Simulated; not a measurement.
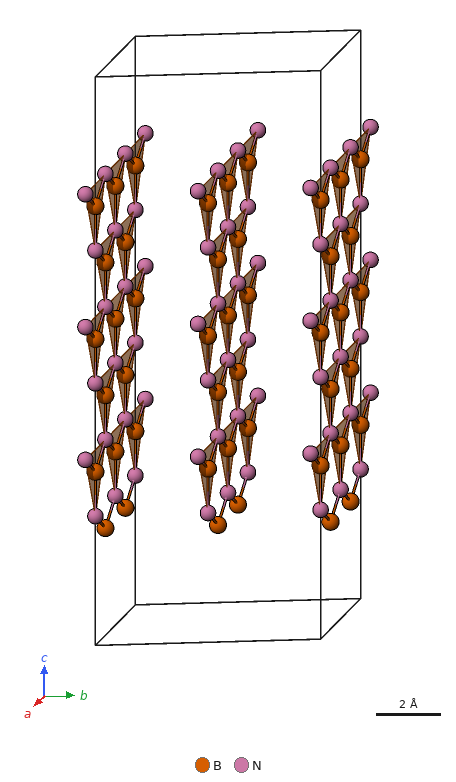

*The structure as given in the input (polyhedral view of the 2 × 2 repeat of the cell, with the vacuum cut short, seen slightly off an axis; polyhedra are completed across the faces of the cell).*

# BN: single-point calculation

BN (slab, 12 atoms in the cell), computed with DFT PBE+D3(BJ), scalar-relativistic, plane waves, PAW, no spin polarisation.

The structure derives from a Materials Project entry. It belongs to a series of runs on one base structure; here: (0 0 1) slab cut from the bulk. Figures and captions count atoms from 1; the log counts them from 0 in places.

The input
```yaml
crystal:
  lattice:
    - [2.5076849336, 0.0, 0.0]
    - [-1.2538424668, 3.3394821526, 0.0]
    - [0.0, 0.0, 26.566320907]
  atoms:
    - { symbol: B, position: [0.5, 0.0, 0.2823123317] }
    - { symbol: "N", position: [0.0, 0.0, 0.3094956724] }
    - { symbol: B, position: [0.0, 0.0, 0.3639507309] }
    - { symbol: "N", position: [0.5, 0.0, 0.3911340716] }
    - { symbol: B, position: [0.5, 0.0, 0.4455891301] }
    - { symbol: "N", position: [0.0, 0.0, 0.4727724707] }
    - { symbol: B, position: [0.0, 0.0, 0.5272275293] }
    - { symbol: "N", position: [0.5, 0.0, 0.5544108699] }
    - { symbol: B, position: [0.5, 0.0, 0.6088659284] }
    - { symbol: "N", position: [0.0, 0.0, 0.6360492691] }
    - { symbol: B, position: [0.0, 0.0, 0.6905043276] }
    - { symbol: "N", position: [0.5, 0.0, 0.7176876683] }
basis:
  ecutwfc: 420
kpoints:
  mp_grid: { grid: [11, 8, 1] }
hamiltonian:
  xc: pbe
  dispersion: d3bj
scf:
  occupations: { method: gaussian, width: 0.05 }
output:
  forces: true
  stress: true
  eigenvalues: true
efield:
  axis: 3
  dipole_correction: true
  ramp_width: 0.04
```

Hardware: 1 thread of Arm Neoverse V1, 112 GiB of memory available, shared host.

Launch command:
```bash
dft run input.yaml --threads 1 --pin off --max-ram 2560MiB --backend cpu --events-out ev --progress --plain --runs-dir out
```

Output
```
Warning: crystal.symmetry: narrowed to the stabiliser of the k-point mesh — unitary ops 4 → 2; excluded 2 operations that carry a point of the 11×8×1 mesh (shift [0, 0, 0]) off the mesh (the run samples exactly the mesh kpoints.mp_grid names, as under crystal.symmetry.detect: false, and its converged state has the mesh's symmetry, not the crystal's; ε∞, the Born charges and the force constants of a linear response (`dielectric:` by the response, `phonons.method: dfpt`) are averaged over those of the crystal's operations that the state keeps within a tolerance, where `mesh_tensors`, `unaveraged_element` or `gamma_mean_max_change_ev_ang2` stands beside them; a row that `dielectric.field_direction` solves alone is averaged likewise, with nothing beside; a Γ-centred mesh of equal divisions is mapped onto itself by every operation and keeps the whole group, as does a half-shifted one under kpoints.further_shifts: images)
Engine: dft, aarch64-unknown-linux-gnu
Pseudopotentials: kind: paw
Pseudopotential: B, paw, valence charge 3, recommended cutoff 420 eV (normal), B.paw
Pseudopotential: N, paw, valence charge 5, recommended cutoff 420 eV (normal), N.paw
Functional definition: PBE
  parameter kappa = 0.804
  parameter beta = 0.06672455060314922
  exchange = pbe_x(kappa = kappa, mu = beta*pi^2/3)
  correlation = pbe_c(beta = beta)
Crystal: 12 atoms, lattice volume = 222.476 Å³
Basis set: ecut = 420 eV, 4295 PW (Γ), exchange–correlation on 36×48×360 points (8 copies of the dense FFT grid, shifted against one another)
Bands: 36, of which v1, the nominal top of the filled ones, is band 24 counted from 1 (23 counted from 0)
Symmetry: 2 space group operations
k-points: 45 of 88
Non-local potential: B, projectors of the file, l = 0: 2, l = 1: 2, l = 2: 1
Non-local potential: N, projectors of the file, l = 0: 2, l = 1: 2, l = 2: 1
PAW form: soft (Blöchl's): semilocal exchange-correlation on the pseudo side does not see the compensation charge
PAW one-centre angular grid: B, 110 points (default); XC on 64 Gauss nodes
PAW one-centre angular grid: N, 110 points (default); XC on 64 Gauss nodes
Initial density: superposition of atomic densities (neutral atoms: chi_scale 0, normalization atom), corrected by the library's trained network
Initial wavefunctions: pseudopotential atomic-orbital guess
Functional: x = pbe(κ = 0.804, μ = 0.2195149727645171), c = pbe(β = 0.06672455060314922)
SCF iter   1: F=—  HF=-3249.660669 eV  |F-HF|=—  |Δ(HF+E_count)|=         —  Δρ=2.76e-2  dr2=2.85e1  ethr=1.77e-3  p=-0.129 e·Å  D=-1.05e-1 V/Å  ΔV_dip=2.78 eV  dr2_dipole=2.49e1  V_vac-E_F(+/−)=8.42/5.65 eV  ⟨swp⟩=8.5  Hψ=9528  notcnv=0  defer=130
efield: sawtooth ramp at fractional position 0.9800 (placed from the atoms, in the widest stretch of the axis that holds none; the zero of the levels goes with the place), width 0.0400; the density the first Hamiltonian is built on has a dipole p = -0.129 e·Å; the dipole correction subtracts the counter field D = -1.05e-1 V/Å, which shifts the + side's vacuum level by +2.78 eV against the − side's; the planar-averaged density in the ramp window peaks in size at 1.4e-4 e/Å³
preconditioner: auto → LDOS  [metal: Δε(μ)=0.033 eV  Ē_g=14.350 eV  σ=0.050 eV  W_gap=0.33  n_scr=34 (ndim 8)  ℏωp=17.2 eV  f_vac=0.449  D(μ)=2.00/eV (n_scr^D=10)  β→1.0]
SCF iter   2: F=—  HF=-3250.939990 eV  |F-HF|=—  |Δ(HF+E_count)|=    1.28e0  Δρ=6.91e-2  dr2=7.82e1  ethr=1.77e-3  p=-0.212 e·Å  D=-1.72e-1 V/Å  ΔV_dip=4.58 eV  dr2_dipole=6.85e1  V_vac-E_F(+/−)=9.05/4.47 eV  ⟨swp⟩=3.0  Hψ=3190  notcnv=0  defer=278  recentre
SCF iter   3: F=—  HF=-3252.214834 eV  |F-HF|=—  |Δ(HF+E_count)|=    1.27e0  Δρ=6.12e-2  dr2=1.63e2  ethr=1.77e-3  p=-0.302 e·Å  D=-2.45e-1 V/Å  ΔV_dip=6.52 eV  dr2_dipole=1.43e2  V_vac-E_F(+/−)=9.18/2.67 eV  ⟨swp⟩=3.0  Hψ=3251  notcnv=0  defer=269
SCF iter   4: F=—  HF=-3249.342845 eV  |F-HF|=—  |Δ(HF+E_count)|=    2.87e0  Δρ=1.00e-2  dr2=3.85e0  ethr=1.77e-3  p=-0.174 e·Å  D=-1.42e-1 V/Å  ΔV_dip=3.76 eV  dr2_dipole=3.53e0  V_vac-E_F(+/−)=8.68/4.92 eV  ⟨swp⟩=2.4  Hψ=2167  notcnv=0  defer=213
SCF iter   5: F=—  HF=-3249.298325 eV  |F-HF|=—  |Δ(HF+E_count)|=   4.45e-2  Δρ=6.17e-3  dr2=5.13e-1  ethr=1.77e-3  p=-0.150 e·Å  D=-1.22e-1 V/Å  ΔV_dip=3.24 eV  dr2_dipole=3.96e-1  V_vac-E_F(+/−)=8.59/5.35 eV  ⟨swp⟩=1.3  Hψ=1976  notcnv=0  defer=207
SCF iter   6: F=—  HF=-3249.295879 eV  |F-HF|=—  |Δ(HF+E_count)|=   2.45e-3  Δρ=5.00e-3  dr2=6.49e-1  ethr=1.07e-3  p=-0.146 e·Å  D=-1.19e-1 V/Å  ΔV_dip=3.16 eV  dr2_dipole=6.06e-1  V_vac-E_F(+/−)=8.59/5.44 eV  ⟨swp⟩=1.4  Hψ=1418  notcnv=0  defer=238
SCF iter   7: F=—  HF=-3249.310880 eV  |F-HF|=—  |Δ(HF+E_count)|=   1.50e-2  Δρ=8.41e-3  dr2=2.88e0  ethr=1.07e-3  p=-0.123 e·Å  D=-9.99e-2 V/Å  ΔV_dip=2.65 eV  dr2_dipole=2.56e0  V_vac-E_F(+/−)=8.44/5.79 eV  ⟨swp⟩=1.5  Hψ=1858  notcnv=0  defer=235  recentre
SCF iter   8: F=—  HF=-3249.294996 eV  |F-HF|=—  |Δ(HF+E_count)|=   1.59e-2  Δρ=1.57e-3  dr2=5.50e-2  ethr=1.07e-3  p=-0.131 e·Å  D=-1.06e-1 V/Å  ΔV_dip=2.83 eV  dr2_dipole=4.92e-2  V_vac-E_F(+/−)=8.47/5.64 eV  ⟨swp⟩=1.3  Hψ=1524  notcnv=0  defer=235
SCF iter   9: F=—  HF=-3249.295595 eV  |F-HF|=—  |Δ(HF+E_count)|=   5.99e-4  Δρ=2.12e-3  dr2=1.38e-1  ethr=1.15e-4  p=-0.127 e·Å  D=-1.03e-1 V/Å  ΔV_dip=2.74 eV  dr2_dipole=1.23e-1  V_vac-E_F(+/−)=8.44/5.70 eV  ⟨swp⟩=1.4  Hψ=1565  notcnv=0  defer=236  recentre
SCF iter  10: F=—  HF=-3249.295116 eV  |F-HF|=—  |Δ(HF+E_count)|=   4.79e-4  Δρ=1.53e-3  dr2=6.93e-2  ethr=1.15e-4  p=-0.127 e·Å  D=-1.03e-1 V/Å  ΔV_dip=2.75 eV  dr2_dipole=6.16e-2  V_vac-E_F(+/−)=8.44/5.69 eV  ⟨swp⟩=1.0  Hψ=1380  notcnv=0  defer=236
SCF iter  11: F=—  HF=-3249.294671 eV  |F-HF|=—  |Δ(HF+E_count)|=   4.45e-4  Δρ=6.08e-4  dr2=1.05e-2  ethr=1.15e-4  p=-0.128 e·Å  D=-1.04e-1 V/Å  ΔV_dip=2.76 eV  dr2_dipole=9.27e-3  V_vac-E_F(+/−)=8.44/5.69 eV  ⟨swp⟩=1.0  Hψ=1380  notcnv=0  defer=236
SCF iter  12: F=—  HF=-3249.294595 eV  |F-HF|=—  |Δ(HF+E_count)|=   7.59e-5  Δρ=1.62e-4  dr2=5.85e-4  ethr=2.18e-5  p=-0.127 e·Å  D=-1.04e-1 V/Å  ΔV_dip=2.75 eV  dr2_dipole=5.23e-4  V_vac-E_F(+/−)=8.45/5.69 eV  ⟨swp⟩=1.0  Hψ=1406  notcnv=0  defer=236
SCF iter  13: F=—  HF=-3249.294595 eV  |F-HF|=—  |Δ(HF+E_count)|=   3.61e-7  Δρ=7.49e-5  dr2=1.44e-4  ethr=1.22e-6  p=-0.128 e·Å  D=-1.04e-1 V/Å  ΔV_dip=2.76 eV  dr2_dipole=1.02e-4  V_vac-E_F(+/−)=8.45/5.69 eV  ⟨swp⟩=1.3  Hψ=1426  notcnv=0  defer=236
SCF iter  14: F=—  HF=-3249.294595 eV  |F-HF|=—  |Δ(HF+E_count)|=   3.13e-7  Δρ=3.84e-5  dr2=3.00e-5  ethr=2.99e-7  p=-0.128 e·Å  D=-1.04e-1 V/Å  ΔV_dip=2.76 eV  dr2_dipole=1.82e-5  V_vac-E_F(+/−)=8.45/5.69 eV  ⟨swp⟩=1.7  Hψ=1520  notcnv=0  defer=236
SCF iter  15: F=—  HF=-3249.294745 eV  |F-HF|=—  |Δ(HF+E_count)|=   1.50e-4  Δρ=1.94e-5  dr2=1.44e-6  ethr=6.25e-8  p=-0.128 e·Å  D=-1.04e-1 V/Å  ΔV_dip=2.76 eV  dr2_dipole=1.38e-8  V_vac-E_F(+/−)=8.45/5.69 eV  ⟨swp⟩=1.7  Hψ=1589  notcnv=0  defer=236
SCF iter  16: F=—  HF=-3249.294745 eV  |F-HF|=—  |Δ(HF+E_count)|=   6.90e-8  Δρ=8.64e-6  dr2=3.38e-7  ethr=3.01e-9  p=-0.128 e·Å  D=-1.04e-1 V/Å  ΔV_dip=2.76 eV  dr2_dipole=5.86e-9  V_vac-E_F(+/−)=8.45/5.69 eV  ⟨swp⟩=2.2  Hψ=2113  notcnv=0  defer=236
SCF iter  17: F=—  HF=-3249.294745 eV  |F-HF|=—  |Δ(HF+E_count)|=   2.37e-7  Δρ=5.78e-6  dr2=1.90e-7  ethr=7.05e-10  p=-0.128 e·Å  D=-1.04e-1 V/Å  ΔV_dip=2.76 eV  dr2_dipole=1.23e-7  V_vac-E_F(+/−)=8.45/5.69 eV  ⟨swp⟩=2.0  Hψ=1647  notcnv=0  defer=236
SCF iter  18: F=—  HF=-3249.294745 eV  |F-HF|=—  |Δ(HF+E_count)|=   8.92e-8  Δρ=3.71e-6  dr2=1.49e-7  ethr=3.96e-10  p=-0.128 e·Å  D=-1.04e-1 V/Å  ΔV_dip=2.76 eV  dr2_dipole=1.20e-7  V_vac-E_F(+/−)=8.45/5.69 eV  ⟨swp⟩=2.4  Hψ=1900  notcnv=0  defer=236
SCF iter  19: F=-3249.294745 eV  HF=-3249.294745 eV  |F-HF|=1.31e-8  |Δ(HF+E_count)|=   4.06e-8  Δρ=1.52e-6  dr2=1.30e-8  ethr=2.08e-10  p=-0.128 e·Å  D=-1.04e-1 V/Å  ΔV_dip=2.76 eV  dr2_dipole=7.15e-9  V_vac-E_F(+/−)=8.45/5.69 eV  ⟨swp⟩=16.6  Hψ=10043  notcnv=0
SCF 1 converged in 19 iterations: F = -3249.294745 eV  dr2 = 1.30e-8
  greatest PAW one-centre occupation: 0.817 electrons in one spin orbital (limit 2), on the N atom at site 11 (counted from 0), in its partial waves of l = 0
```

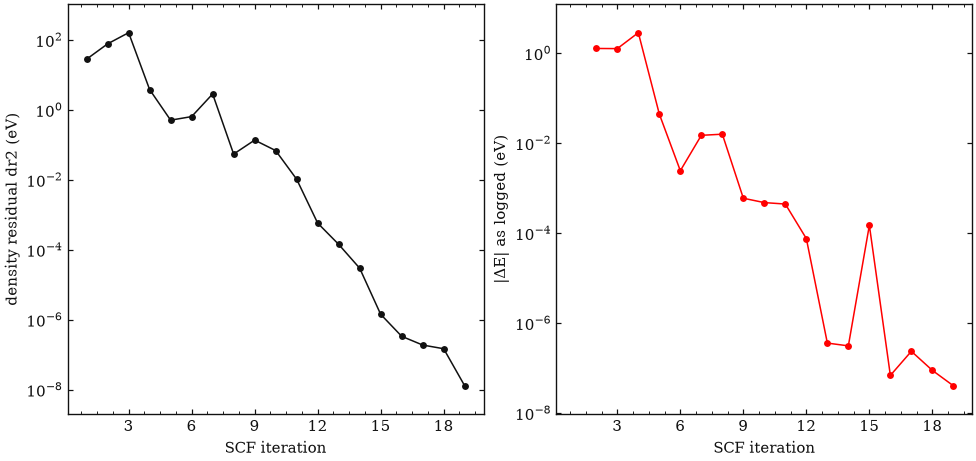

*Convergence of the self-consistent field: density residual dr2 and size of the energy change against the SCF iteration.*

The residual falls unevenly and jumps up by a factor of two or more 4 times on the way down.

```
SCF converged after 19 iterations
Free energy (F): -3249.294745 eV
Harris-Foulkes:  -3249.294745 eV  (|F-HF|=1.31e-8)
Internal energy: -3249.287906 eV  (E = F + TS)
E sigma→0 (E₀):  -3249.291326 eV
Entropy (-TS):   -0.006839 eV (-0.570 meV/atom)
Fermi energy:    -0.564186 eV
Dipole field:    D = -0.104116 V/Å  (p = -0.128008 e·Å, saw-weighted, corrected)
Work function:   Φ+ = 8.4554 eV   Φ− = 5.6895 eV
Levels:          The Fermi level and band energies are counted from a zero that moves with the ramp; work functions are not
--- Per-component energies (eV) ---
  E_band       = -424.497183
  E_kinetic    = 1087.870260
  E_local      = -30931.936661  (includes V_loc(G=0)·N_el)
  E_nonlocal   = 347.893842
  E_hartree    = 14943.075141
  E_xc         = -548.082063
  E_vxc        = -679.447466  (∫ρ·V_xc dr)
  E_paw        = -1239.490144  (= ΣΔE_a)
  E_vpaw       = -135.486888  (= ΣTr[D̂ρ^β])
  E_aug_tail   = 0.000591  (compensation charges beyond the density's cutoff)
  E_efield     = 0.006664  (sawtooth field / dipole correction)
  E_vefield    = 0.464457  (∫n·V_field dr)
  E_ewald      = 13092.872298
  E_disp       = -1.497833  (pairwise vdW)
  E_smearing   = -0.006839  (= −TS)
  E_closure    = -0.000000  (closes the sum)
  Σ components = -3249.294745   (vs F -3249.294745, Δ=0.00e0)
--- Forces (eV/Å), atoms counted from 1 ---
  atom   1  B     -0.00000000    -0.00000000     0.28495491
  atom   2  N      0.00000000     0.00000000    -1.06192391
  atom   3  B     -0.00000000     0.00000000     1.08027212
  atom   4  N      0.00000000    -0.00000000    -0.67396869
  atom   5  B     -0.00000000     0.00000000     0.65890993
  atom   6  N      0.00000000     0.00000000    -0.64798093
  atom   7  B     -0.00000000     0.00000000     0.64500662
  atom   8  N      0.00000000     0.00000000    -0.69350466
  atom   9  B     -0.00000000     0.00000000     0.71545948
  atom  10  N      0.00000000    -0.00000000    -1.52191688
  atom  11  B     -0.00000000     0.00000000     2.61459226
  atom  12  N      0.00000000    -0.00000000    -1.39985805
  max |Σ_I F_I| component: 4.22e-5 eV/Å
--- Stress (GPa, compression-positive) ---
       -2.645433      -0.023789       0.000000
       -0.023789      -0.478154       0.000000
        0.000000       0.000000       1.763273
  P = ⅓ Tr σ = -0.4534 GPa (-4.534 kbar)
--- Band table (eV; the first three rows and the last of 45) ---
  k-point 0: bands = ["-20.4004", "-19.5411", "-18.8220", "-18.0756", "-17.1511", "-15.1332", "-11.1921", "-9.5808", "-7.8628", "-6.7515", "-6.6612", "-6.0246", "-5.9080", "-5.7384", "-5.2259", "-4.9384", "-4.5541", "-4.2398", "-4.0838", "-3.7438", "-3.0871", "-2.4140", "-1.5850", "-1.4093", "-0.7023", "2.9787", "3.8041", "3.9543", "4.7321", "4.8670", "5.3589", "5.7128", "6.4763", "6.5830", "6.8903", "7.5011"]
  k-point 1: bands = ["-20.3634", "-19.5054", "-18.7883", "-18.0449", "-17.1233", "-15.1036", "-11.1557", "-9.5494", "-7.8393", "-7.0230", "-6.7602", "-6.1427", "-5.9417", "-5.9163", "-5.2642", "-5.2338", "-4.5615", "-4.3914", "-4.2139", "-3.7508", "-3.3536", "-2.4208", "-1.8427", "-1.2675", "-0.6633", "3.3033", "3.6307", "4.5188", "4.7562", "4.9540", "5.3269", "6.2498", "6.5916", "6.6897", "7.1071", "7.7314"]
  k-point 2: bands = ["-20.2714", "-19.4171", "-18.7049", "-17.9689", "-17.0547", "-15.0304", "-11.0650", "-9.4705", "-7.7911", "-7.7608", "-6.8283", "-6.7810", "-5.9697", "-5.9362", "-5.9221", "-5.2527", "-5.0270", "-4.5792", "-4.1905", "-3.9371", "-3.7673", "-2.4368", "-2.3980", "-0.9347", "-0.5826", "2.4382", "3.9998", "5.0006", "5.2773", "5.5600", "6.0251", "6.9144", "7.0546", "7.2541", "7.5727", "8.1964"]
  k-point 44: bands = ["-17.9873", "-17.5141", "-17.0358", "-16.5106", "-15.9316", "-14.1108", "-11.5387", "-11.1480", "-10.4874", "-9.9521", "-9.1255", "-8.8300", "-7.8597", "-7.8101", "-7.1071", "-6.5150", "-5.7074", "-4.1500", "-3.7626", "-3.2424", "-2.7162", "-2.1494", "-1.1097", "-0.3387", "-0.1820", "1.2230", "2.3125", "2.8213", "3.3882", "3.9983", "5.0029", "6.6711", "7.5525", "8.1571", "8.4224", "9.2060"]
```

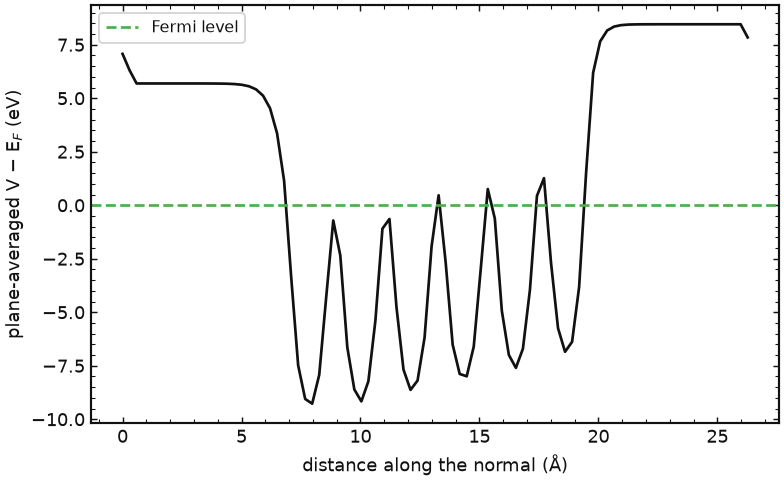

*Plane average of the electrostatic potential energy of an electron across the cell, from the Fermi level.*

The vacuum level lies 8.46 eV above the Fermi level on the upper side and 5.69 eV on the lower.

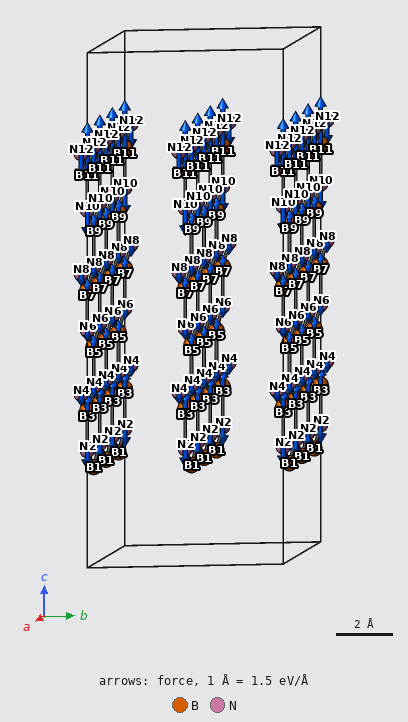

*Forces on the atoms as blue arrows (ball-and-stick view of the 3 × 2 repeat of the cell, with the vacuum cut short, seen slightly off an axis; bonded neighbours outside the cell are drawn too; atoms are numbered from 1 in the order of the input).*

The largest act on B11 (2.61 eV/Å); N10 (1.52 eV/Å); N12 (1.40 eV/Å); B3 (1.08 eV/Å), among others. The geometry is not a stationary point of this energy.

Results in brief

- outcome: converged
- electrons treated: 48
- free energy: −3249.2947 eV
- work function, top face: 8.46 eV
- work function, bottom face: 5.69 eV
- Fermi energy: −0.564 eV
- gap on the k-point mesh: none (metallic)
- work function (upper face): 8.46 eV
- largest force (length of the vector): 2.615 eV/Å
- wall time: 59 s
- peak memory: 0.53 GiB

Notes

Warnings of the run: the k-point mesh lowers the symmetry that the run can use.
